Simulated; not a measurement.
AlInAs2: single-point calculation

AlInAs2 (R3m, 4 atoms in the cell), computed with DFT PBEsol, scalar-relativistic, plane waves, PAW, no spin polarisation.

The structure was made by swapping elements on the sites of another compound; it need not be a known phase. It belongs to a series of runs on one base structure; here: band edges sought over the zone. Figures and captions count atoms from 1; the log counts them from 0 in places.

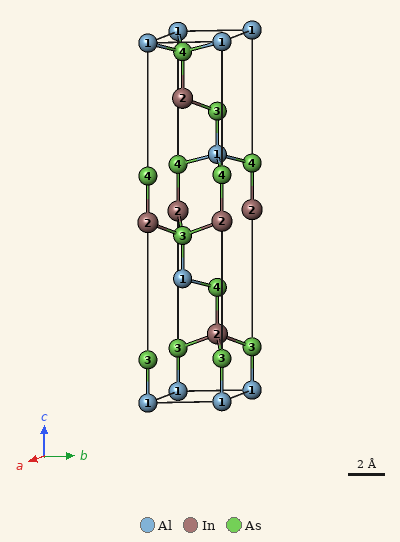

Fig. 1: The structure (ball-and-stick view of the cell 3 times as large as that of the calculation, set on its symmetry axes, seen slightly off an axis; atoms are numbered from 1 in the order of the input). An atom can appear more than once, as a periodic image.

## Key numbers

| quantity | value |
| --- | --- |
| outcome | converged |
| space group (tolerance 0.01 Å) | R3m (160) |
| electrons treated | 46 |
| free energy | −15677.1820 eV |
| Fermi energy | 7.365 eV |
| gap on the k-point mesh | 0.51 eV |
| gap on the band path | 0.51 eV |
| pressure | −0.01 GPa |
| largest force (length of the vector) | 0.008 eV/Å |
| hardware | 1 thread of Intel Xeon @ 2.70GHz, 189 GiB of memory available, shared host |
| wall time | 47 s |
| peak memory | 0.67 GiB |

## The input
```yaml
crystal:
  lattice:
    - [2.0773268989, 1.1993452443, 6.7937647322]
    - [-2.0773268989, 1.1993452443, 6.7937647322]
    - [0.0, -2.3986904885, 6.7937647322]
  atoms:
    - { symbol: Al, position: [0.9995636871, 0.9995636871, 0.9995636871] }
    - { symbol: In, position: [0.5008041249, 0.5008041249, 0.5008041249] }
    - { symbol: As, position: [0.1195851006, 0.1195851006, 0.1195851006] }
    - { symbol: As, position: [0.6300480875, 0.6300480875, 0.6300480875] }
basis:
  ecutwfc: 420
kpoints:
  mp_grid: { grid: [12, 12, 12] }
  band_path: { path: [VBM, CBM], npoints: 2 }
hamiltonian:
  xc: pbesol
scf:
  occupations: { method: gaussian, width: 0.02 }
output:
  forces: true
  stress: true
  eigenvalues: true
checkpoint:
  read: start.run
  write: ck
  compress: false
  write_wavefunctions: false
  write_every: 100000
```

Command:
```bash
dft run input.yaml --threads 1 --pin off --max-ram 2560MiB --backend cpu --events-out ev --progress --plain --runs-dir out
```

## What the program printed
```
basis.fft_grid_basis auto: the FFT boxes are laid along the combinations [[1, 0, -1], [0, 1, -1], [0, 0, 1]] of the cell's own vectors, 4.155, 4.155 and 7.205 Å long. The dense box has 30×30×50 points. Along the cell's own vectors, as sized, it would have 50×50×50, 2.78 times as many. Of the 6 symmetry operations that the crystal satisfies within crystal.symmetry.tolerance (time reversal apart; of a slab, those that keep its plane) the dense box along the cell's own vectors carries 6, and the one as laid loses 4 of those. basis.fft_grid_basis: typed keeps the cell's own vectors: state it where this run's energies or levels are differenced outside the engine with another run's, or held beside a run that keeps those vectors.
Engine: dft, x86_64-unknown-linux-gnu
Pseudopotentials: kind: paw
Pseudopotential: Al, paw, valence charge 3, recommended cutoff 420 eV (normal), Al.paw
Pseudopotential: In, paw, valence charge 13, recommended cutoff 420 eV (normal), In.paw
Pseudopotential: As, paw, valence charge 15, recommended cutoff 420 eV (normal), As.paw
Functional definition: PBEsol
  exchange = pbesol_x
  correlation = pbesol_c
Crystal: 4 atoms, lattice volume = 101.557 Å³
Basis set: ecut = 420 eV, 1943 PW (Γ), FFT grids on a1−a3, a2−a3, a3, exchange–correlation on 60×60×100 points (8 copies of the dense FFT grid, shifted against one another)
Bands: 28, of which v1, the nominal top of the filled ones, is band 23 counted from 1 (22 counted from 0)
Symmetry: 6 space group operations
Space group: R3m (ITA 160), of the structure as read, at distance tolerance 4.7e-5 Å
k-points: 189 of 1728 (time reversal used)
Non-local potential: Al, projectors of the file, l = 0: 2, l = 1: 2, l = 2: 1
Non-local potential: In, projectors of the file, l = 0: 2, l = 1: 2, l = 2: 2, l = 3: 2
Non-local potential: As, projectors of the file, l = 0: 2, l = 1: 2, l = 2: 3, l = 3: 1
PAW form: soft (Blöchl's): semilocal exchange-correlation on the pseudo side does not see the compensation charge
PAW frozen core: Al, regenerated for the run's functional, and the local potential with it (the file was generated under x = pbe(κ = 0.804, μ = 0.2195149727645171), c = pbe(β = 0.06672455060314922))
PAW frozen core: In, regenerated for the run's functional, and the local potential with it (the file was generated under x = pbe(κ = 0.804, μ = 0.2195149727645171), c = pbe(β = 0.06672455060314922))
PAW frozen core: As, regenerated for the run's functional, and the local potential with it (the file was generated under x = pbe(κ = 0.804, μ = 0.2195149727645171), c = pbe(β = 0.06672455060314922))
PAW one-centre angular grid: Al, 110 points (default); XC on 64 Gauss nodes
PAW one-centre angular grid: In, 590 points (default); XC on 64 Gauss nodes
PAW one-centre angular grid: As, 590 points (default); XC on 64 Gauss nodes
Initial density: read from a saved state, or passed on in memory by an earlier SCF of this step, an earlier step, the calling program or the single point that the run made first
Initial wavefunctions: pseudopotential atomic-orbital guess
Functional: x = pbesol(κ = 0.804, μ = 0.12345679012345678), c = pbesol(β = 0.046)
iter 1 solved again at ethr=1.95e-7 eV; its pass at ethr=3.10e-3 eV (dr2=8.99e-5 eV) is discarded
SCF iter   1: F=—  HF=-15677.182046 eV  |F-HF|=—  |Δ(HF+E_count)|=         —  Δρ=1.15e-6  dr2=1.22e-9  ethr=1.95e-7  ⟨swp⟩=2.8  Hψ=36466  notcnv=0
eigensolver tolerance schedule: the retry pair's looser diagonalisation over-reported the residual by 73834.92 of it (diagonalisation noise at an unbounded share of the residual, at the tolerance the schedule requests for it); recorded, not acted on — ethr = c·dr2/N_el stays at c = 1.0e-1
preconditioner: auto → Resta (q_TF=auto, 2.391 Å⁻¹)  ε∞=3.4  [insulator: Δε(μ)=0.509 eV  Ē_g=12.019 eV  σ=0.020 eV  W_gap=1.00  n_scr=28 (ndim 8)  ℏωp=18.8 eV  f_vac=0.032  D(μ)=0.00/eV (n_scr^D=0)  ε∞_Penn≈3.4]
SCF iter   2: F=-15677.182046 eV  HF=-15677.182046 eV  |F-HF|=3.98e-10  |Δ(HF+E_count)|=   1.67e-7  Δρ=4.97e-7  dr2=4.85e-10  ethr=2.65e-12  ⟨swp⟩=6.9  Hψ=24095  notcnv=0
SCF 1 converged in 2 iterations: F = -15677.182046 eV  dr2 = 4.85e-10
  greatest PAW one-centre occupation: 0.999 electrons in one spin orbital (limit 2), on the As atom at site 2 (counted from 0), in its partial waves of l = 2
NSCF: frozen V_eff on 32 k-points
NSCF: frozen V_eff on 32 k-points
NSCF: frozen V_eff on 32 k-points
NSCF: frozen V_eff on 30 k-points
NSCF: frozen V_eff on 4 k-points
NSCF: frozen V_eff on 3 k-points
NSCF: frozen V_eff on 3 k-points
NSCF: frozen V_eff on 3 k-points
NSCF: frozen V_eff on 3 k-points
NSCF: frozen V_eff on 3 k-points
NSCF: frozen V_eff on 3 k-points
SCF converged after 2 iterations
Free energy (F): -15677.182046 eV
Harris-Foulkes:  -15677.182046 eV  (|F-HF|=3.98e-10)
Internal energy: -15677.182046 eV  (E = F + TS)
E sigma→0 (E₀):  -15677.182046 eV
Fermi energy:    7.365257 eV
--- Per-component energies (eV) ---
  E_band       = -590.682004
  E_kinetic    = 473.232071
  E_local      = -5587.906515  (includes V_loc(G=0)·N_el)
  E_nonlocal   = -957.521675
  E_hartree    = 2807.397576
  E_xc         = -409.730592
  E_vxc        = -287.005881  (∫ρ·V_xc dr)
  E_paw        = -8125.960867  (= ΣΔE_a)
  E_vpaw       = 153.724346  (= ΣTr[D̂ρ^β])
  E_aug_tail   = 0.000039  (compensation charges beyond the density's cutoff)
  E_ewald      = -3878.879983
  E_core_change = 2.187899  (= ΣΔE_core)
  E_smearing   = -0.000000  (= −TS)
  E_closure    = 0.000000  (closes the sum)
  Σ components = -15677.182046   (vs F -15677.182046, Δ=0.00e0)
--- Forces (eV/Å), atoms counted from 1 ---
  atom   1  Al     0.00000000     0.00000000     0.00146467
  atom   2  In    -0.00000000    -0.00000000    -0.00801554
  atom   3  As    -0.00000000     0.00000000     0.00487224
  atom   4  As     0.00000000     0.00000000     0.00167554
  max |Σ_I F_I| component: 3.09e-6 eV/Å
--- Stress (GPa, compression-positive) ---
       -0.003401       0.000000       0.000000
        0.000000      -0.003401      -0.000000
        0.000000      -0.000000      -0.023067
  P = ⅓ Tr σ = -0.0100 GPa (-0.100 kbar)
--- Band table (eV; the first three rows and the last of 189) ---
  k-point 0: bands = ["-27.8724", "-27.8618", "-27.8618", "-27.8480", "-27.8480", "-27.6968", "-27.6968", "-27.6858", "-27.6815", "-27.6815", "-7.1939", "-7.1234", "-7.1234", "-7.0015", "-7.0015", "-4.8797", "-3.4486", "1.2623", "5.8840", "5.8840", "6.8201", "7.1105", "7.1105", "7.6194", "8.4803", "10.8744", "10.8744", "11.0083"]
  k-point 1: bands = ["-27.8724", "-27.8618", "-27.8618", "-27.8480", "-27.8480", "-27.6968", "-27.6968", "-27.6858", "-27.6815", "-27.6815", "-7.1963", "-7.1266", "-7.1196", "-7.0037", "-7.0012", "-4.8141", "-3.4094", "1.3124", "5.3571", "5.8036", "6.1994", "6.7996", "6.9618", "8.3901", "8.9244", "10.7503", "11.0825", "11.1722"]
  k-point 2: bands = ["-27.8723", "-27.8619", "-27.8618", "-27.8480", "-27.8478", "-27.6968", "-27.6967", "-27.6858", "-27.6815", "-27.6814", "-7.2082", "-7.1298", "-7.1098", "-7.0093", "-6.9997", "-4.6239", "-3.3008", "1.4453", "4.4597", "5.0797", "5.6063", "6.5093", "6.6088", "9.1379", "9.5438", "10.5452", "11.2850", "11.6169"]
  k-point 188: bands = ["-27.8725", "-27.8618", "-27.8618", "-27.8480", "-27.8480", "-27.6968", "-27.6968", "-27.6858", "-27.6815", "-27.6815", "-7.1962", "-7.1234", "-7.1234", "-7.0015", "-7.0015", "-4.3151", "-4.2756", "3.0881", "3.6711", "6.0298", "6.0298", "6.8116", "6.8116", "8.5192", "9.0269", "11.2636", "11.2636", "11.8659"]
```

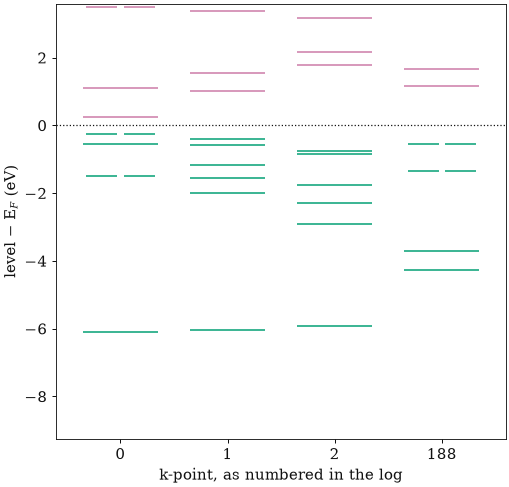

Fig. 2: Kohn–Sham levels near the Fermi level (dotted) at the few k-points that the log prints; levels within 0.02 eV of each other stand side by side. Among these points the highest filled and lowest empty levels are 0.51 eV apart, which is the gap on the mesh.
